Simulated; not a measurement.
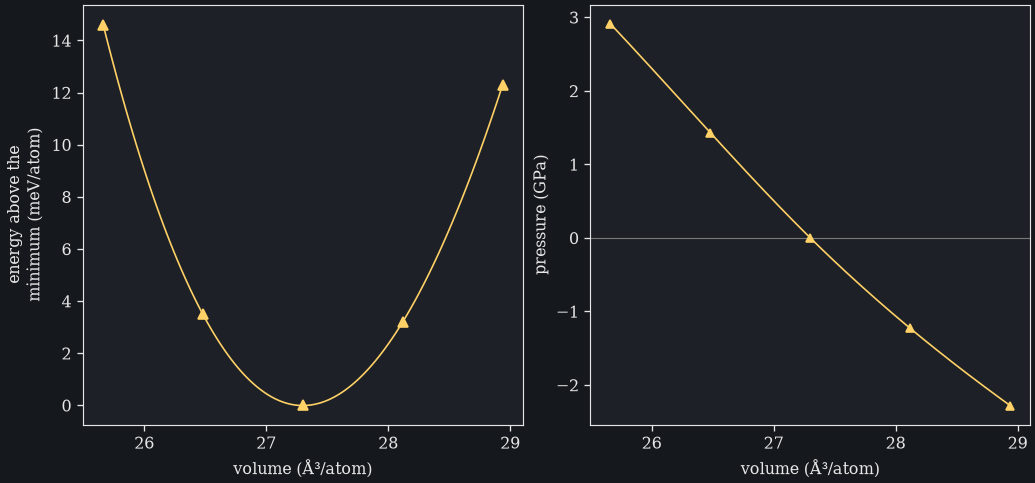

Plotted: energy above the minimum and pressure against volume for BaS₂, space group C2/c (No. 15).

Structure:
```
Ba S
1.0
     4.49256   -2.31918   -0.00830
     4.49256    2.31918   -0.00830
    -4.14304    0.00000    7.86833
Ba S
2 4
Direct
  0.85952 0.14048 0.25000
  0.14048 0.85952 0.75000
  0.80132 0.51504 0.02210
  0.48496 0.19868 0.47790
  0.19868 0.48496 0.97790
  0.51504 0.80132 0.52210
```

Method: third-order Birch-Murnaghan fit to density functional energies at scaled volumes of the given relaxed cell, shape and atoms relaxed at each volume (as far as symmetry leaves them free); energies count from the fitted minimum; plane waves with PAW datasets, Γ-centred k mesh. Level: LDA, no spin polarisation.

wave cutoff 420 eV; k mesh 8×8×4; occupations Gaussian; smearing width 0.02 eV.

Question: How stiff is the solid, and where is its volume at rest?

Answer: A third-order Birch–Murnaghan fit gives V0 = 27.30 Å³/atom, B0 = 43.7 GPa and B′ = 3.3.

Question: Read off the course of the pressure.

Answer: It falls from 2.91 GPa at volume 25.662 Å³/atom to −2.28 GPa at 28.938 Å³/atom, and changes sign near 27.30 Å³/atom.

Wall-clock times with 6 atoms in the input, where recorded: LDA fixed-volume relaxation (4 runs), 60 s to 2 min each; LDA cell relaxation, 1.9 min. They ran on one thread of Arm Neoverse V2. The times give a sense of scale, and aren't a controlled comparison. The hosts were shared, and the program was a development build.
